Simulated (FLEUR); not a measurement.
# NiO2 (P-3m1) in FLEUR: a series of runs

Runs on NiO2. Level: PBEsol+U. Tasks: single point.

Everything below comes from runs of FLEUR MaX-R8.1 (later development tree). Logs are shortened: lines on timing, memory, paths and dates and some standing lists are left out, and cuts for length are marked.

### 1 The structure

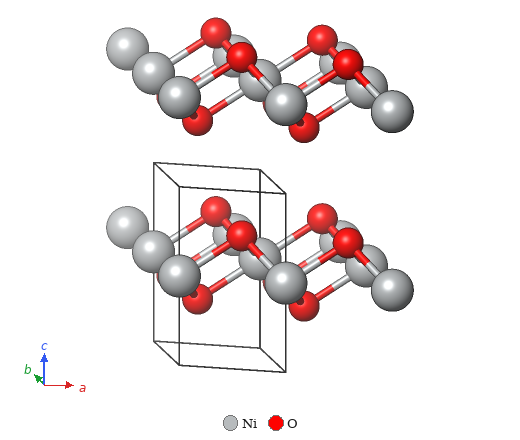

The structure, seen slightly off an axis (nickel light grey, oxygen red).

The cell comes from a database or a generator and needn't be the stable form of this composition.

### 2 Single point, PBEsol+U, collinear spin, ferromagnetic start

File inp.xml:

```xml
<?xml version="1.0" encoding="UTF-8" standalone="no"?>
<fleurInput fleurInputVersion="0.39">
   <comment>
      NiO2                                                                                                
   </comment>
   <calculationSetup>
      <cutoffs Kmax="5.33" Gmax="16.5" GmaxXC="16.5" numbands="0"/>
      <scfLoop itmax="100" minDistance="0.0002" maxIterBroyd="50" imix="Anderson" alpha="0.05" precondParam="0.0" spinf="2.0" sdNocoIR="T"/>
      <coreElectrons ctail="T" frcor="F" kcrel="0" coretail_lmax="0"/>
      <xcFunctional name="PBEs" relativisticCorrections="F"/>
      <magnetism jspins="2"/>
      <soc l_soc="F" theta="0.0" phi="0.0" spav="F"/>
      <expertModes spex="0" secvar="F"/>
      <geometryOptimization l_f="F" forcealpha="1.0" forcemix="BFGS" epsdisp="0.00001" epsforce="0.00001"/>
      <ldaU l_linMix="F" mixParam="0.05" spinf="1.0"/>
   </calculationSetup>
   <cell>
      <bzIntegration valenceElectrons="30.0" mode="hist" fermiSmearingEnergy="0.00183747">
         <kPointListSelection listName="default-1"/>
         <!-- k-points included here -->
         <xi:include xmlns:xi="http://www.w3.org/2001/XInclude" href="kpts.xml"> </xi:include>
      </bzIntegration>
      <!-- symmetry operations included here -->
      <xi:include xmlns:xi="http://www.w3.org/2001/XInclude" href="sym.xml"> </xi:include>
      <bulkLattice scale="1.0">
         <bravaisMatrix>
            <row-1>    5.2889312073472103     0.0000000000000000     0.0000000000000000</row-1>
            <row-2>   -2.6444656036736052     4.5803487845421227     0.0000000000000000</row-2>
            <row-3>    0.0000000000000000     0.0000000000000000     8.7272711386348156</row-3>
         </bravaisMatrix>
      </bulkLattice>
   </cell>
   <atomSpecies>
      <species name="Nickel (Ni1.000" element="Ni" atomicNumber="28">
         <mtSphere radius="1.84" gridPoints="615" logIncrement="0.02"/>
         <atomicCutoffs lmax="8" lnonsphr="8"/>
         <electronConfig flipSpins="F">
            <coreConfig>(1s1/2) (2s1/2) (2p1/2) (2p3/2)</coreConfig>
            <valenceConfig>(3s1/2) (3p1/2) (3p3/2) (4s1/2) (3d3/2) (3d5/2)</valenceConfig>
            <stateOccupation state="(3d3/2)" spinUp="1.6" spinDown="1.6"/>
            <stateOccupation state="(3d5/2)" spinUp="2.9" spinDown="1.9"/>
         </electronConfig>
         <energyParameters s="4" p="4" d="3" f="4"/>
         <ldaU l="2" U="0.0" J="0.0" l_amf="F"/>
         <lo type="SCLO" l="0" n="3" eDeriv="0"/>
         <lo type="SCLO" l="1" n="3" eDeriv="0"/>
         <lo type="SCLO" l="1" n="3" eDeriv="1"/>
         <lo type="SCLO" l="3" n="4" eDeriv="2"/>
      </species>
      <species name="Oxygen (O)" element="O" atomicNumber="8">
         <mtSphere radius="1.41" gridPoints="471" logIncrement="0.022"/>
         <atomicCutoffs lmax="8" lnonsphr="8"/>
         <electronConfig flipSpins="F">
            <coreConfig>(1s1/2)</coreConfig>
            <valenceConfig>(2s1/2) (2p1/2) (2p3/2)</valenceConfig>
            <stateOccupation state="(2p1/2)" spinUp="0.666667" spinDown="0.666667"/>
            <stateOccupation state="(2p3/2)" spinUp="1.333333" spinDown="1.333333"/>
         </electronConfig>
         <energyParameters s="2" p="2" d="3" f="4"/>
         <lo type="SCLO" l="0" n="2" eDeriv="2"/>
         <lo type="SCLO" l="1" n="2" eDeriv="2"/>
         <lo type="SCLO" l="2" n="3" eDeriv="2"/>
      </species>
   </atomSpecies>
   <atomGroups>
      <atomGroup species="Nickel (Ni1.000">
         <relPos label="                   1">.0000000000 .0000000000 1.000/2.000</relPos>
         <force calculate="T" relaxXYZ="TTT"/>
      </atomGroup>
      <atomGroup species="Oxygen (O)">
         <relPos label="                   2">1.000/3.000 -1.000/3.000 .2939610000</relPos>
         <relPos label="                   3">-1.000/3.000 1.000/3.000 -.2939610000</relPos>
         <force calculate="T" relaxXYZ="TTT"/>
      </atomGroup>
   </atomGroups>
   <output dos="F" band="F" slice="F">
      <checks vchk="F" cdinf="F"/>
      <bandDOS minEnergy="-.5*Htr" maxEnergy="0.5*Htr" sigma="0.015" storeEVData="T"/>
      <vacuumDOS vacdos="F" integ="F" star="F" nstars="0" locx1="0.0" locy1="0.0" locx2="0.0" locy2="0.0" nstm="0" tworkf="0.0"/>
      <unfoldingBand unfoldBand="F" supercellX="1" supercellY="1" supercellZ="1"/>
      <plotting iplot="0" polar="F">
         <plot TwoD="T" vec1="  1.0  0.0  0.0" vec2="  0.0  1.0  0.0" vec3="  0.0  0.0  1.0" zero="  0.0  0.0  0.0" file="plot"/>
      </plotting>
      <chargeDensitySlicing numkpt="0" minEigenval="0.0" maxEigenval="0.0" nnne="0" pallst="F"/>
      <specialOutput eonly="F"/>
      <moessbauerParams electricFieldGradient="T" isomerShift="T" coreHyperfine="T" valenceHyperfine="T"/>
      <magneticCircularDichroism mcd="F" energyLo="-10.0" energyUp="0.0"/>
   </output>
  <!-- We include the file relax.xml here to enable relaxations (see documentation) -->
  <xi:include xmlns:xi="http://www.w3.org/2001/XInclude" href="relax.xml"> <xi:fallback/> </xi:include>
</fleurInput>
```

File crystal.txt:

```
NiO2
&input cartesian=F /
2.7987818650  0.0000000000  0.0000000000
-1.3993909325  2.4238161948  0.0000000000
0.0000000000  0.0000000000  4.6182730000
1.8897261246
1.0 1.0 1.0

3
28 0.0000000000  0.0000000000  0.5000000000 : 1.000
8 0.3333333333  0.6666666667  0.2939610000
8 0.6666666667  0.3333333333  0.7060390000

&kpt div1=9 div2=9 div3=5 gamma=T /
```

Potentials or basis: all-electron, FLAPW.

Started as:

```console
$ inpgen -f crystal.txt -profile fastHighL
$ # inp.xml edited to the form shown
$ fleur_MPI
```

The log of the run:

```text
Welcome to FLEUR        (www.flapw.de)
      MaX-Release 8.1          (www.max-centre.eu)

 ========== k-point set info ==========
 Selected k-point list: default-1
 k-point list type: mesh
 9 x 9 x 5
 Number of k points: 50

 ------------Calculation Setup---------------------------
 Number of MPI-tasks      :            1
 Number of PE/node        :            1
 Number of OMP-threads    :            1
 Most efficient MPI parallelization for:
           1           2           5          10          25          50
 Additional eigenvalue parallelization possible
 Number of basis functions:          639
 Approximate size of matrices (H+S) per k-point:         0.006 GB
 --------------------------------------------------------
 no density matrix found ... skipping LDA+U
 Reset of history
 Iteration:     1   Distance:      49.30761712 me/bohr^3
 Iteration:     2   Distance:      38.99349643 me/bohr^3
 Iteration:     3   Distance:      32.79847375 me/bohr^3
 Iteration:     4   Distance:      26.65630103 me/bohr^3
 Iteration:     5   Distance:       9.72654222 me/bohr^3
 Iteration:     6   Distance:       5.89377218 me/bohr^3
 Iteration:     7   Distance:       6.23771074 me/bohr^3
 Iteration:     8   Distance:       2.09096476 me/bohr^3
 Iteration:     9   Distance:       0.72570362 me/bohr^3
 Iteration:    10   Distance:       0.69687350 me/bohr^3
 Iteration:    11   Distance:       0.46140919 me/bohr^3
 Iteration:    12   Distance:       0.55317113 me/bohr^3
 Iteration:    13   Distance:       0.10774012 me/bohr^3
 Iteration:    14   Distance:       0.04287278 me/bohr^3
 Iteration:    15   Distance:       0.01297964 me/bohr^3
 Iteration:    16   Distance:       0.00691027 me/bohr^3
 Iteration:    17   Distance:       0.00425724 me/bohr^3
 Iteration:    18   Distance:       0.00178610 me/bohr^3
 Iteration:    19   Distance:       0.00182575 me/bohr^3
 Iteration:    20   Distance:       0.00017984 me/bohr^3

 ********************************************************************
 Run finished successfully
 Stop message:
   all done
 ********************************************************************
```

It took 3.5 min on 1 thread of Arm Neoverse V2, shared host; peak memory 0.09 GiB.

What came out:

```
Free energy                                           : -45429.9749 eV
Band gap on the k mesh                                : 1.05 eV, indirect (least direct gap 1.19 eV)
Net moment                                            : 0.00 μB per cell
Valence electrons inside the program's atomic spheres : Ni 15.86; O 4.44 (radii Ni 1.84, O 1.41 bohr)
```

Levels at points of the mesh, in eV from the valence-band top:
Spin up:
```csv
k point,band 11,band 12,band 13,band 14,band 15,band 16,band 17,band 18,band 19,band 20
"(0.00, 0.00, 0.00)",-2.11,-1.08,-1.08,-0.76,-0.41,2.19,2.19,7.57,10.91,14.80
```
Spin down:
```csv
k point,band 11,band 12,band 13,band 14,band 15,band 16,band 17,band 18,band 19,band 20
"(0.00, 0.00, 0.00)",-2.11,-1.08,-1.08,-0.76,-0.41,2.19,2.19,7.57,10.91,14.80
```

Eigenvalues of the final occupation matrices:
| site | spin | trace | eigenvalues |
| --- | --- | --- | --- |
| atom type 1 | 1 | 3.71 | 0.51 0.51 0.90 0.90 0.90 |
| atom type 1 | 2 | 3.71 | 0.51 0.51 0.90 0.90 0.90 |

Core levels (eV from the Fermi level):
| atom | levels |
| --- | --- |
| 1 Ni | 1s1/2 -8195.7, 2s1/2 -973.9, 2p1/2 -849.0, 2p3/2 -831.5 |
| 2 O | 1s1/2 -504.0 |
| 3 O | 1s1/2 -504.0 |

Caveat: an odd mesh through Γ misses points on the zone boundary, where band edges often lie. The state reached can hang on the start; a lower one may exist.

### 3 Single point, PBEsol+U, collinear spin, ferromagnetic start

inp.xml, as its differences from that of step 2:

```diff
@@ -43,3 +43,3 @@
          <energyParameters s="4" p="4" d="3" f="4"/>
-         <ldaU l="2" U="0.0" J="0.0" l_amf="F"/>
+         <ldaU l="2" U="2" J="0.0" l_amf="F"/>
          <lo type="SCLO" l="0" n="3" eDeriv="0"/>
```

crystal.txt is that of step 2.

Potentials or basis: all-electron, FLAPW.

Started as:

```console
$ inpgen -f crystal.txt -profile fastHighL
$ # inp.xml edited to the form shown
$ fleur_MPI
```

The log of the run:

```text
Welcome to FLEUR        (www.flapw.de)
      MaX-Release 8.1          (www.max-centre.eu)

 ========== k-point set info ==========
 Selected k-point list: default-1
 k-point list type: mesh
 9 x 9 x 5
 Number of k points: 50

 ------------Calculation Setup---------------------------
 Number of MPI-tasks      :            1
 Number of PE/node        :            1
 Number of OMP-threads    :            1
 Most efficient MPI parallelization for:
           1           2           5          10          25          50
 Additional eigenvalue parallelization possible
 Number of basis functions:          639
 Approximate size of matrices (H+S) per k-point:         0.006 GB
 --------------------------------------------------------
 no density matrix found ... skipping LDA+U
 Reset of history
 Iteration:     1   Distance:      49.30761712 me/bohr^3
 Iteration:     2   Distance:      42.41630920 me/bohr^3
 Iteration:     3   Distance:      35.60577785 me/bohr^3
 Iteration:     4   Distance:      27.84701354 me/bohr^3
 Iteration:     5   Distance:      13.39866953 me/bohr^3
 Iteration:     6   Distance:       5.92143430 me/bohr^3
 Iteration:     7   Distance:       8.94240572 me/bohr^3
 Iteration:     8   Distance:       2.46892918 me/bohr^3
 Iteration:     9   Distance:       1.33031798 me/bohr^3
 Iteration:    10   Distance:       0.83729283 me/bohr^3
 Iteration:    11   Distance:       0.70039810 me/bohr^3
 Iteration:    12   Distance:       1.04861869 me/bohr^3
 Iteration:    13   Distance:       0.17494252 me/bohr^3
 Iteration:    14   Distance:       0.06176038 me/bohr^3
 Iteration:    15   Distance:       0.07172972 me/bohr^3
 Iteration:    16   Distance:       0.02185554 me/bohr^3
 Iteration:    17   Distance:       0.00926024 me/bohr^3
 Iteration:    18   Distance:       0.00720337 me/bohr^3
 Iteration:    19   Distance:       0.00510229 me/bohr^3
 Iteration:    20   Distance:       0.00089927 me/bohr^3
 Iteration:    21   Distance:       0.00072310 me/bohr^3
 Iteration:    22   Distance:       0.00016790 me/bohr^3

 ********************************************************************
 Run finished successfully
 Stop message:
   all done
 ********************************************************************
```

Run time: 4 min. Hardware: 1 thread of Arm Neoverse V2, shared host; peak memory 0.09 GiB.

Results:

| Quantity | Value |
| --- | --- |
| Free energy | -45428.4543 eV |
| Band gap on the k mesh | 1.41 eV, indirect (least direct gap 1.51 eV) |
| Net moment | 0.00 μB per cell |
| Valence electrons inside the program's atomic spheres | Ni 15.86; O 4.44 (radii Ni 1.84, O 1.41 bohr) |

Levels at points of the mesh, in eV from the valence-band top:
Spin up:
```tsv
k point	band 12	band 13	band 14	band 15	band 16	band 17	band 18	band 19
(0.00, 0.00, 0.00)	-0.73	-0.73	-0.54	-0.40	2.55	2.55	7.92	11.26
```
Spin down:
| k point | band 13 | band 14 | band 15 | band 16 | band 17 | band 18 |
| --- | --- | --- | --- | --- | --- | --- |
| (0.00, 0.00, 0.00) | -0.73 | -0.54 | -0.40 | 2.55 | 2.55 | 7.92 |

Eigenvalues of the final occupation matrices:
```tsv
site	spin	trace	eigenvalues
atom type 1	1	3.72	0.50 0.50 0.91 0.91 0.91
atom type 1	2	3.72	0.50 0.50 0.91 0.91 0.91
```

Core levels (eV from the Fermi level):
| atom | levels |
| --- | --- |
| 1 Ni | 1s1/2 -8195.2, 2s1/2 -973.5, 2p1/2 -848.5, 2p3/2 -831.0 |
| 2 O | 1s1/2 -503.6 |
| 3 O | 1s1/2 -503.6 |

Caveat: an odd mesh through Γ misses points on the zone boundary, where band edges often lie.
